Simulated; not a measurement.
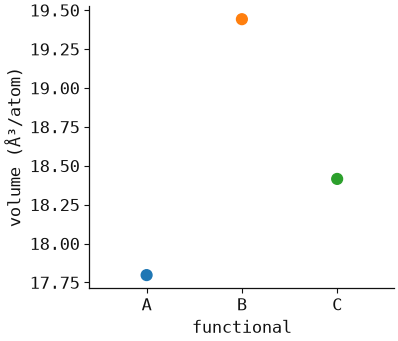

The figure shows the volume by functional for SrCu₂As₂, space group I4/mmm (No. 139). The labels are replaced by letters. In alphabetical order the cases are: LDA; PBE; PBE+D3(BJ).

Cell as given: a = 6.167 Å, b = 6.167 Å, c = 6.167 Å, α = 140.33°, β = 140.33°, γ = 57.35°; 5 atoms.

How it was computed, with an electronic-structure code: volume and cell lengths of one structure relaxed by several density functionals; plane waves with PAW datasets, Γ-centred k mesh. All runs: no spin polarisation.

occupations Gaussian; smearing width 0.1 eV.

The space group named is that of the starting cell.

Q: Which letter stands for which functional?

A: A: LDA (17.8 Å³/atom); B: PBE (19.4 Å³/atom); C: PBE+D3(BJ) (18.4 Å³/atom).

Run times: 3 of the runs behind this (inputs of 5 atoms) took 1.8 to 2.5 min of wall time each, on 2 threads of Arm Neoverse V2. The hosts were shared, and the program was a development build.
